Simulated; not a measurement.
**Geometry relaxation, with input and output: AlCu₃ (part 2 of 2)**

Continued. System: AlCu₃ (4 atoms in the cell). Method: DFT PBEsol, scalar-relativistic, plane waves, PAW, no spin polarisation; cutoff 420 eV, 12×12×12 k-mesh, Fermi–Dirac smearing of 0.15 eV. The structure derives from a Materials Project entry. It belongs to a series of runs on one base structure; here: cell and atoms relaxed tightly for response.

```
basis re-selected at this cell: Δ(F+E_penalty+E_count) = -4.938e-6 eV, ΔP = +0.001 GPa vs the last step (what re-selecting the basis moved, of the pressure what is left beyond the Pulay correction that the steps carried, after the strain that the cell walked since its last selection, with what the two solves' SCF thresholds leave and, on support functions, any second-order correction that the steps lacked; it is no measure of the basis error at this ecutwfc). This SCF's stress stands 6.11e-4 GPa from its target on what of the cell is left free (relax.cell.stress_tol is 1.00e-2 GPa) and its largest allowed force component is 1.06e-16 eV/Å (relax.f_tol is 1.00e-3 eV/Å): within both
SCF converged after 10 iterations
Free energy (F): -20291.618126 eV
Harris-Foulkes:  -20291.618126 eV  (|F-HF|=0.00e0)
Internal energy: -20291.540923 eV  (E = F + TS)
E sigma→0 (E₀):  -20291.579525 eV
Entropy (-TS):   -0.077204 eV (-19.301 meV/atom)
Fermi energy:    15.393290 eV
--- Per-component energies (eV) ---
  E_band       = -1153.494218
  E_kinetic    = 926.444210
  E_local      = -13864.164258  (includes V_loc(G=0)·N_el)
  E_nonlocal   = 1181.528608
  E_hartree    = 6164.127481
  E_xc         = -308.948678
  E_vxc        = -378.598874  (∫ρ·V_xc dr)
  E_paw        = -5331.015270  (= ΣΔE_a)
  E_vpaw       = -1346.959650  (= ΣTr[D̂ρ^β])
  E_aug_tail   = 0.000787  (compensation charges beyond the density's cutoff)
  E_ewald      = -9060.151546
  E_core_change = 0.637746  (= ΣΔE_core)
  E_smearing   = -0.077204  (= −TS)
  E_closure    = -0.000000  (closes the sum)
  Σ components = -20291.618126   (vs F -20291.618126, Δ=0.00e0)
--- Forces (eV/Å), atoms counted from 1 ---
  atom   1  Al    -0.00000000     0.00000000    -0.00000000
  atom   2  Cu     0.00000000     0.00000000     0.00000000
  atom   3  Cu    -0.00000000    -0.00000000    -0.00000000
  atom   4  Cu     0.00000000     0.00000000     0.00000000
  max |Σ_I F_I| component: 9.25e-18 eV/Å
--- Stress (GPa, compression-positive) ---
        0.000611       0.000000       0.000000
        0.000000       0.000611       0.000000
        0.000000       0.000000       0.000611
  P = ⅓ Tr σ = 0.0006 GPa (0.006 kbar)
--- Band table (eV; the first three rows and the last of 72) ---
  k-point 0: bands = ["-97.5457", "-97.5433", "-97.2301", "-55.0701", "-55.0701", "-55.0701", "-55.0617", "-55.0617", "-55.0617", "-54.7497", "-54.7497", "-54.7497", "4.6573", "10.6189", "10.6189", "10.7057", "10.7057", "10.7057", "11.5440", "11.5440", "11.5440", "12.5845", "12.5845", "12.5845", "12.7725", "12.7725", "12.8890", "12.8890", "19.0890", "19.0890", "19.0890", "19.5315", "19.5315", "19.5315", "20.4928", "21.8570"]
  k-point 1: bands = ["-97.5457", "-97.5433", "-97.2301", "-55.0703", "-55.0701", "-55.0701", "-55.0619", "-55.0619", "-55.0615", "-54.7498", "-54.7497", "-54.7497", "4.7541", "10.5902", "10.5902", "10.6651", "10.7770", "10.7770", "11.5357", "11.5357", "11.5474", "12.5088", "12.5267", "12.5267", "12.8052", "12.8052", "12.8817", "12.8817", "17.7239", "18.6979", "18.6979", "19.7577", "19.9772", "19.9772", "21.0920", "21.8575"]
  k-point 2: bands = ["-97.5455", "-97.5434", "-97.2301", "-55.0705", "-55.0698", "-55.0698", "-55.0623", "-55.0623", "-55.0611", "-54.7500", "-54.7495", "-54.7495", "5.0426", "10.5445", "10.5807", "10.5807", "10.9066", "10.9066", "11.5117", "11.5147", "11.5147", "12.3233", "12.4045", "12.4045", "12.8371", "12.8371", "12.8789", "12.8789", "16.1543", "18.2765", "18.2765", "19.5409", "20.2006", "20.2006", "21.3819", "21.7526"]
  k-point 71: bands = ["-97.5443", "-97.5443", "-97.2303", "-55.0762", "-55.0718", "-55.0669", "-55.0669", "-55.0576", "-55.0576", "-54.7502", "-54.7502", "-54.7480", "8.7386", "9.5644", "9.5644", "10.0740", "11.3820", "11.4198", "11.4559", "11.4559", "11.7176", "11.7176", "12.1428", "12.2827", "12.8180", "12.8180", "12.9858", "12.9982", "13.1667", "13.3782", "13.3782", "20.9321", "20.9321", "21.0166", "21.1042", "26.5259"]
--- Relaxed structure (3 steps of the walk, 3 accepted, 1 SCFs on fresh bases) ---
  F+E_penalty+E_count = -20291.61812634 eV   max|allowed force component| = 1.064e-16 eV/Å   (the final SCF, on the basis selected at the relaxed cell)
  cell:  # Å, volume = 47.9782 Å³
    - [7.643058049343385e-35, 2.8840620831028847, 2.8840620831028847]
    - [2.8840620831028847, 1.4012273090462873e-34, 2.8840620831028847]
    - [2.8840620831028847, 2.8840620831028847, 1.146458707401508e-34]
  atoms:
    - { symbol: Al, position: [2.2644515826277622e-35, -1.087110697372903e-36, -3.604859072488555e-35] }
    - { symbol: Cu, position: [0.49999999999999994, 0.49999999999999994, 0.49999999999999994] }
    - { symbol: Cu, position: [0.24999999999999997, 0.24999999999999997, 0.24999999999999997] }
    - { symbol: Cu, position: [0.7499999999999999, 0.7499999999999999, 0.7499999999999999] }
```

**Trajectory as extended XYZ (Å, eV, eV/Å), 4 frames, from step=1 to step=4**
```
4
Lattice="0.0000 2.8835 2.8835 2.8835 0.0000 2.8835 2.8835 2.8835 0.0000" Properties=species:S:1:pos:R:3:forces:R:3 step=1 energy=-20291.61813 pressure_GPa=0.09
Al    0.0000    0.0000    0.0000    0.0000   0.0000   0.0000
Cu    2.8835    2.8835    2.8835    0.0000   0.0000   0.0000
Cu    1.4417    1.4417    1.4417    0.0000   0.0000   0.0000
Cu    4.3252    4.3252    4.3252    0.0000   0.0000   0.0000
4
Lattice="0.0000 2.8838 2.8838 2.8838 0.0000 2.8838 2.8838 2.8838 0.0000" Properties=species:S:1:pos:R:3:forces:R:3 step=2 energy=-20291.61813 pressure_GPa=0.04
Al    0.0000    0.0000    0.0000    0.0000   0.0000   0.0000
Cu    2.8838    2.8838    2.8838    0.0000   0.0000   0.0000
Cu    1.4419    1.4419    1.4419    0.0000   0.0000   0.0000
Cu    4.3257    4.3257    4.3257    0.0000   0.0000   0.0000
4
Lattice="0.0000 2.8841 2.8841 2.8841 0.0000 2.8841 2.8841 2.8841 0.0000" Properties=species:S:1:pos:R:3:forces:R:3 step=3 energy=-20291.61812 pressure_GPa=0.00
Al    0.0000    0.0000    0.0000    0.0000   0.0000   0.0000
Cu    2.8841    2.8841    2.8841    0.0000   0.0000   0.0000
Cu    1.4420    1.4420    1.4420    0.0000   0.0000   0.0000
Cu    4.3261    4.3261    4.3261    0.0000   0.0000   0.0000
4
Lattice="0.0000 2.8841 2.8841 2.8841 0.0000 2.8841 2.8841 2.8841 0.0000" Properties=species:S:1:pos:R:3:forces:R:3 step=4 energy=-20291.61813 pressure_GPa=0.00
Al    0.0000    0.0000    0.0000    0.0000   0.0000   0.0000
Cu    2.8841    2.8841    2.8841    0.0000   0.0000   0.0000
Cu    1.4420    1.4420    1.4420    0.0000   0.0000   0.0000
Cu    4.3261    4.3261    4.3261    0.0000   0.0000   0.0000
```

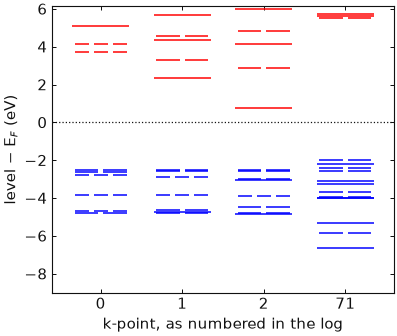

Figure 1. Kohn–Sham levels near the Fermi level (dotted) at the few k-points that the log prints; levels within 0.02 eV of each other stand side by side. The system is metallic on the full mesh.

The run was set up as follows.

**Input file**
```yaml
crystal:
  lattice:
    - [0.0, 2.883470478, 2.883470478]
    - [2.883470478, 0.0, 2.883470478]
    - [2.883470478, 2.883470478, 0.0]
  atoms:
    - { symbol: Al, position: [0.0, 0.0, 0.0] }
    - { symbol: Cu, position: [0.5, 0.5, 0.5] }
    - { symbol: Cu, position: [0.25, 0.25, 0.25] }
    - { symbol: Cu, position: [0.75, 0.75, 0.75] }
basis:
  ecutwfc: 420
kpoints:
  mp_grid: { grid: [12, 12, 12] }
hamiltonian:
  xc: pbesol
scf:
  occupations: { method: fermi_dirac, width: 0.15 }
output:
  forces: true
  stress: true
  eigenvalues: true
relax:
  adjacent_minimum: "off"
  f_tol: 0.001
  max_steps: 60
  cell: { stress_tol: 0.01 }
```

Launched with:
```bash
dft run input.yaml --threads 2 --pin off --max-ram 6144MiB --backend cpu --events-out ev --progress --plain --runs-dir out
```

**Key numbers**

```json
{"quantity": "outcome", "value": "converged"}
{"quantity": "space group (tolerance 0.01 Å)", "value": "Fm-3m (225)"}
{"quantity": "electrons treated", "value": "60"}
{"quantity": "free energy", "value": "−20291.6181 eV"}
{"quantity": "Fermi energy", "value": "15.393 eV"}
{"quantity": "gap on the k-point mesh", "value": "none (metallic)"}
{"quantity": "pressure", "value": "0.00 GPa"}
{"quantity": "final volume", "value": "47.98 Å³"}
{"quantity": "largest force (length of the vector) at the end", "value": "under 0.001 eV/Å"}
{"quantity": "final cell", "value": "a = 4.079 Å, b = 4.079 Å, c = 4.079 Å, α = 60.00°, β = 60.00°, γ = 60.00°"}
{"quantity": "hardware", "value": "2 threads of Intel Xeon (Sapphire Rapids), 32 GiB of memory available, shared host"}
{"quantity": "wall time", "value": "9.1 s (CPU time 18 s)"}
{"quantity": "peak memory", "value": "0.47 GiB"}
```

**Remarks**

Results are sensitive to the k-point mesh.
